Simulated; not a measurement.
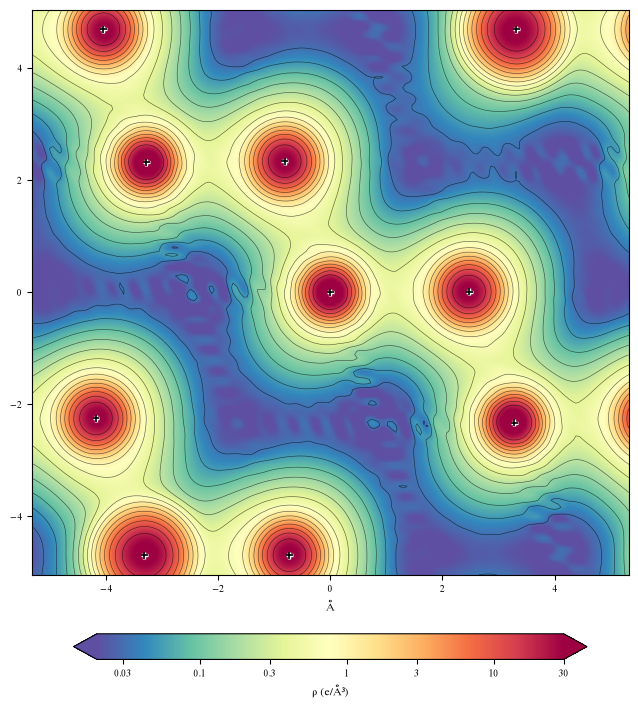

The valence charge density (pseudo) on a plane through atoms (crosses mark nuclei in the plane).

All numbers below come from an electronic-structure code, DFT PBE, scalar-relativistic, plane waves, PAW.

Candidates:
A. Al16SO23 (cell with a defect), a = 7.07 Å, b = 7.07 Å, c = 7.07 Å, α = 85.73°, β = 85.73°, γ = 85.73°. 
B. HfGa15As16 (cell with a defect), a = 9.95 Å, b = 9.95 Å, c = 9.95 Å, α = 109.47°, β = 109.47°, γ = 109.47°. Computed without spin polarisation.
C. Hf7TaO16 (cell with a defect), a = 6.78 Å, b = 7.33 Å, c = 7.33 Å, α = 90.57°, β = 116.24°, γ = 116.24°. Spin-polarised.

Question: Which candidate gave the map?

Answer: Candidate B: HfGa15As16 on the (010) plane of the calculation cell, which holds Hf, Ga and As. Ga–As (2.47 Å): the density is about 0.46 e/Å³ at the midpoint. Hf–As (2.59 Å): ρ at the midpoint is about 0.5 e/Å³.

Timing: 3 timed runs behind this (PBE relaxation; inputs of 24 to 40 atoms) took 25 s to 1.7 min of wall time each, on 8 threads of Arm Neoverse V1 or Arm Neoverse V2. The hosts were shared with other jobs. The program was a development build.
